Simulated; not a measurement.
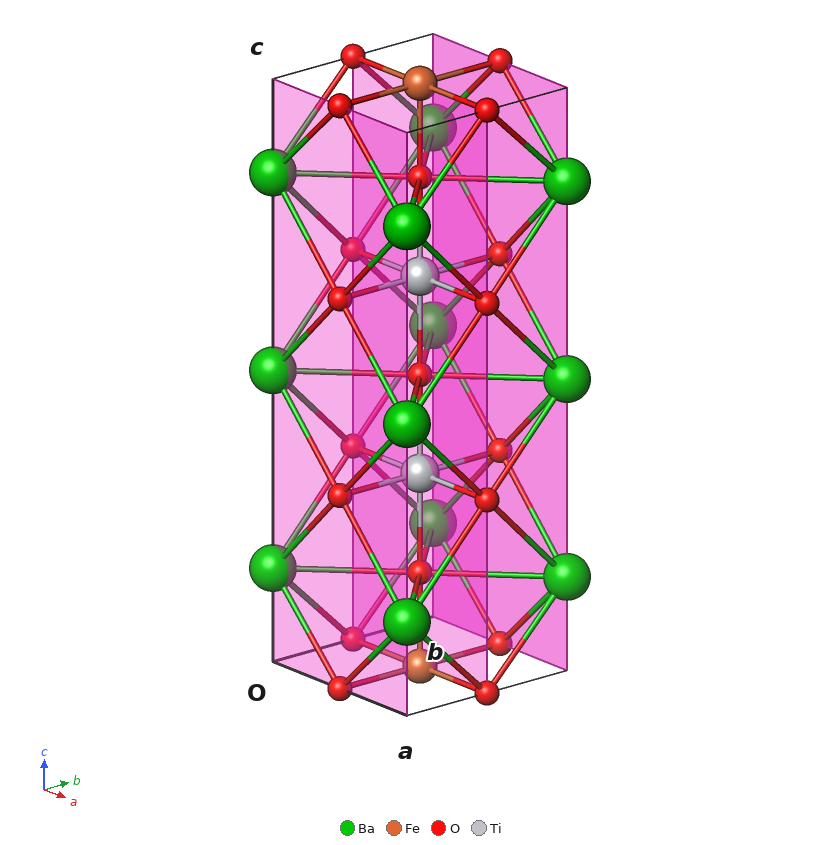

Crystal: Ba₃Ti₂FeO₉, the geometry relaxed with DFT PBEsol, scalar-relativistic, plane waves, PAW. Every member of one family of equally spaced planes, hx + ky + lz = a whole number, that cuts the unit cell is shaded (one member passes through the origin O). All values are computed from the atomic coordinates in the standard setting (tolerance 0.002 Å).

a = 3.957 Å, b = 3.957 Å, c = 11.729 Å, α = 90.00°, β = 90.00°, γ = 90.00°.

Q: Which (hkl) family is drawn?

A: (0 2 0); the opposite sign names the same planes. The member next to the origin meets the axes a never, b at 1/2, c never.

Q: What is the spacing?

A: d = 1.978 Å.

Q: Which atoms of the cell lie in these planes (within 0.03 Å)?

A: all 3 Ba, the Fe atom, all 9 O, all 2 Ti.

Q: The space group is P4/mmm (No. 123). How many reflections hkl are equivalent to this one (itself included), and does it occur?

A: 4 reflections are equivalent in the Laue class 4/mmm. The space group allows the reflection.

Cost: the PBEsol cell relaxation behind this (15 atoms in its input) took 11 min on 2 threads of Intel Xeon Platinum 8488C (Sapphire Rapids), with a peak memory of 1.5 GiB. The host was shared, so the time is rough. The program was a development build.
